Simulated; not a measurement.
## Single-point calculation of TaO2

- system: TaO2 (P4₂/mnm, 6 atoms in the cell)
- method: DFT, PBE, plane waves, PAW, no spin polarisation

The structure derives from a Materials Project entry. Some settings of this run were made unusual or wrong on purpose.

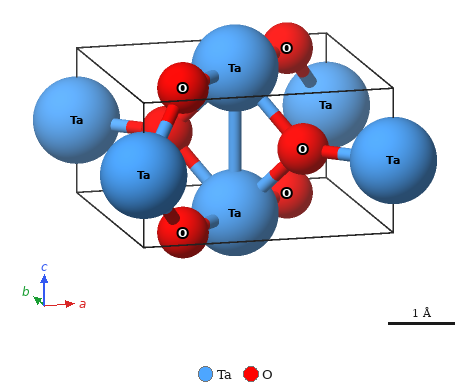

The structure as given in the input (ball-and-stick view of the cell of the calculation, seen slightly off an axis). Near neighbours in the crystal (not all of them lie inside the picture): Ta has 6 O at 1.58 to 1.64 Å and 2 Ta at 2.25 Å; O has 3 Ta at 1.58 to 1.64 Å.

### Input file
```yaml
crystal:
  lattice:
    - [3.92194911, 0.0, 0.0]
    - [0.0, 3.92194911, 0.0]
    - [0.0, 0.0, 2.24732739]
  atoms:
    - { symbol: Ta, position: [0.0, 0.0, 0.5] }
    - { symbol: Ta, position: [0.5, 0.5, 0.0] }
    - { symbol: O, position: [0.7152605274, 0.2847394726, 0.5] }
    - { symbol: O, position: [0.2847394726, 0.7152605274, 0.5] }
    - { symbol: O, position: [0.2152605274, 0.2152605274, 0.0] }
    - { symbol: O, position: [0.7847394726, 0.7847394726, 0.0] }
basis:
  ecutwfc: 420
kpoints:
  mp_grid: { grid: [8, 8, 12] }
hamiltonian:
  xc: pbe
scf:
  occupations: { method: gaussian, width: 0.1 }
  max_iter: 80
output:
  forces: true
  eigenvalues: true
  stress: true
```

Hardware: 1 thread of Arm Neoverse V1, 24 GiB of memory available, shared host.

Run as:
```bash
dft run input.yaml --threads 1 --pin off --max-ram 2560MiB --backend cpu --events-out ev --progress --plain --runs-dir out
```

### Log
```
Engine: dft, aarch64-unknown-linux-gnu
Pseudopotentials: kind: paw
Pseudopotential: Ta, paw, valence charge 13, recommended cutoff 420 eV (normal), Ta.paw
Pseudopotential: O, paw, valence charge 6, recommended cutoff 420 eV (normal), O.paw
Functional definition: PBE
  parameter kappa = 0.804
  parameter beta = 0.06672455060314922
  exchange = pbe_x(kappa = kappa, mu = beta*pi^2/3)
  correlation = pbe_c(beta = beta)
Crystal: 6 atoms, lattice volume = 34.568 Å³
Basis set: ecut = 420 eV, 663 PW (Γ), exchange–correlation on 54×54×32 points (8 copies of the dense FFT grid, shifted against one another)
Bands: 31, of which v1, the nominal top of the filled ones, is band 25 counted from 1 (24 counted from 0)
Symmetry: 16 space group operations
Space group: P42/mnm (ITA 136), of the structure as read, at distance tolerance 3.3e-5 Å
k-points: 105 of 768
Non-local potential: Ta, projectors of the file, l = 0: 3, l = 1: 2, l = 2: 2, l = 3: 1
Non-local potential: O, projectors of the file, l = 0: 2, l = 1: 2, l = 2: 1
PAW form: soft (Blöchl's): semilocal exchange-correlation on the pseudo side does not see the compensation charge
PAW one-centre angular grid: Ta, 590 points (default); XC on 64 Gauss nodes
PAW one-centre angular grid: O, 110 points (default); XC on 64 Gauss nodes
Initial density: superposition of atomic densities (neutral atoms: chi_scale 0, normalization atom), corrected by the library's trained network
Initial wavefunctions: pseudopotential atomic-orbital guess
Functional: x = pbe(κ = 0.804, μ = 0.2195149727645171), c = pbe(β = 0.06672455060314922)
SCF iter   1: F=—  HF=-22085.948889 eV  |F-HF|=—  |Δ(HF+E_count)|=         —  Δρ=5.11e-2  dr2=2.89e-1  ethr=1.77e-3  ⟨swp⟩=7.7  Hψ=17031  notcnv=0  defer=19
preconditioner: auto → Kerker (q_TF=auto, 2.901 Å⁻¹)  [metal: Δε(μ)=0.013 eV  Ē_g=24.167 eV  σ=0.100 eV  W_gap=0.07  n_scr=10 (ndim 8)  ℏωp=42.8 eV  f_vac=0.000  D(μ)=1.48/eV (n_scr^D=8)]
SCF iter   2: F=—  HF=-22085.893964 eV  |F-HF|=—  |Δ(HF+E_count)|=   5.49e-2  Δρ=2.43e-2  dr2=5.20e-2  ethr=5.78e-4  ⟨swp⟩=2.4  Hψ=5828  notcnv=0  defer=128
SCF iter   3: F=—  HF=-22085.897133 eV  |F-HF|=—  |Δ(HF+E_count)|=   3.17e-3  Δρ=6.46e-3  dr2=4.14e-3  ethr=1.04e-4  ⟨swp⟩=2.3  Hψ=4752  notcnv=0  defer=128
SCF iter   4: F=—  HF=-22085.898536 eV  |F-HF|=—  |Δ(HF+E_count)|=   1.40e-3  Δρ=7.03e-4  dr2=8.34e-5  ethr=8.28e-6  ⟨swp⟩=2.4  Hψ=5319  notcnv=0  defer=128
SCF iter   5: F=—  HF=-22085.898404 eV  |F-HF|=—  |Δ(HF+E_count)|=   1.32e-4  Δρ=1.05e-4  dr2=3.15e-6  ethr=1.67e-7  ⟨swp⟩=2.0  Hψ=5415  notcnv=0  defer=128
SCF iter   6: F=—  HF=-22085.898405 eV  |F-HF|=—  |Δ(HF+E_count)|=   3.71e-7  Δρ=2.83e-5  dr2=2.67e-7  ethr=6.30e-9  ⟨swp⟩=2.2  Hψ=5335  notcnv=0  defer=128
SCF iter   7: F=-22085.898405 eV  HF=-22085.898405 eV  |F-HF|=7.97e-9  |Δ(HF+E_count)|=   8.77e-8  Δρ=7.30e-6  dr2=1.35e-8  ethr=2.00e-10  ⟨swp⟩=11.3  Hψ=16176  notcnv=0
SCF 1 converged in 7 iterations: F = -22085.898405 eV  dr2 = 1.35e-8
  greatest PAW one-centre occupation: 1.006 electrons in one spin orbital (limit 2), on the Ta atom at site 1 (counted from 0), in its partial waves of l = 1
SCF converged after 7 iterations
Free energy (F): -22085.898405 eV
Harris-Foulkes:  -22085.898405 eV  (|F-HF|=7.97e-9)
Internal energy: -22085.891401 eV  (E = F + TS)
E sigma→0 (E₀):  -22085.894903 eV
Entropy (-TS):   -0.007004 eV (-1.167 meV/atom)
Fermi energy:    31.755120 eV
--- Per-component energies (eV) ---
  E_band       = 420.796227
  E_kinetic    = 1647.365260
  E_local      = -1656.860014  (includes V_loc(G=0)·N_el)
  E_nonlocal   = 280.360563
  E_hartree    = 705.533036
  E_xc         = -773.616832
  E_vxc        = -839.146920  (∫ρ·V_xc dr)
  E_paw        = -17472.530880  (= ΣΔE_a)
  E_vpaw       = -422.004738  (= ΣTr[D̂ρ^β])
  E_aug_tail   = 0.011945  (compensation charges beyond the density's cutoff)
  E_ewald      = -4816.154480
  E_smearing   = -0.007004  (= −TS)
  E_closure    = -0.000000  (closes the sum)
  Σ components = -22085.898405   (vs F -22085.898405, Δ=0.00e0)
--- Forces (eV/Å), atoms counted from 1 ---
  atom   1  Ta     0.00000000     0.00000000     0.00000000
  atom   2  Ta     0.00000000    -0.00000000     0.00000000
  atom   3  O      2.54667353    -2.54667353     0.00000000
  atom   4  O     -2.54667353     2.54667353     0.00000000
  atom   5  O      2.54667353     2.54667353     0.00000000
  atom   6  O     -2.54667353    -2.54667353     0.00000000
  max |Σ_I F_I| component: 0.00e0 eV/Å
--- Stress (GPa, compression-positive) ---
      858.664007       0.000000       0.000000
        0.000000     858.664007       0.000000
        0.000000       0.000000     867.013839
  P = ⅓ Tr σ = 861.4473 GPa (8614.473 kbar)
--- Band table (eV; the first three rows and the last of 105) ---
  k-point 0: bands = ["-37.8847", "-37.6518", "-8.6026", "-8.6026", "-6.1479", "-6.1479", "-2.8517", "-2.2486", "4.6431", "4.7961", "13.8166", "13.9289", "13.9289", "15.1953", "17.5996", "20.1926", "20.1926", "22.9399", "22.9399", "25.5950", "25.6553", "25.7331", "26.8657", "26.8657", "28.1534", "28.6618", "31.7840", "35.6512", "35.6512", "37.4703", "41.9644"]
  k-point 1: bands = ["-37.8208", "-37.5937", "-8.4958", "-8.4958", "-6.0863", "-6.0863", "-3.6117", "-3.0772", "5.1061", "5.2104", "13.3324", "13.3324", "13.9954", "15.7789", "18.3188", "20.0472", "20.0472", "22.9792", "22.9792", "24.9272", "24.9348", "25.5236", "27.0125", "27.0125", "28.7865", "29.4536", "31.6959", "35.0788", "35.0788", "37.7326", "42.3551"]
  k-point 2: bands = ["-37.6425", "-37.4327", "-8.1874", "-8.1874", "-5.9134", "-5.9134", "-5.3131", "-4.8888", "6.0378", "6.0789", "11.8287", "11.8287", "14.5283", "17.1651", "19.7259", "19.7259", "20.1254", "22.9842", "22.9842", "23.2903", "23.5910", "25.2032", "27.0925", "27.0925", "30.1919", "31.2897", "31.5606", "34.4869", "34.4869", "38.4268", "41.4023"]
  k-point 104: bands = ["-36.7953", "-36.7953", "-9.9624", "-9.9624", "-6.6394", "-6.6394", "-5.2022", "-5.2022", "6.4799", "6.4799", "9.3100", "9.3100", "16.9933", "16.9933", "18.0068", "18.0068", "22.1169", "22.1169", "23.9510", "23.9510", "24.0228", "24.0228", "25.0947", "25.0947", "32.5762", "32.5762", "33.6948", "33.6948", "38.4084", "38.4084", "42.6052"]
```

### Outcome

```json
{"quantity": "outcome", "value": "converged"}
{"quantity": "space group (tolerance 0.01 Å)", "value": "P4₂/mnm (136)"}
{"quantity": "electrons treated", "value": "50"}
{"quantity": "free energy", "value": "−22085.8984 eV"}
{"quantity": "Fermi energy", "value": "31.755 eV"}
{"quantity": "gap on the k-point mesh", "value": "none (metallic)"}
{"quantity": "pressure", "value": "861.45 GPa"}
{"quantity": "largest force (length of the vector)", "value": "3.602 eV/Å"}
{"quantity": "wall time", "value": "7.2 s"}
{"quantity": "peak memory", "value": "0.35 GiB"}
```

### Diagnosis

A setting was made wrong on purpose: a lattice far too small (`crystal.lattice`). The atoms are squeezed together and the pressure is enormous. The run converged all the same; its numbers are those of the faulty input and shouldn't be used.
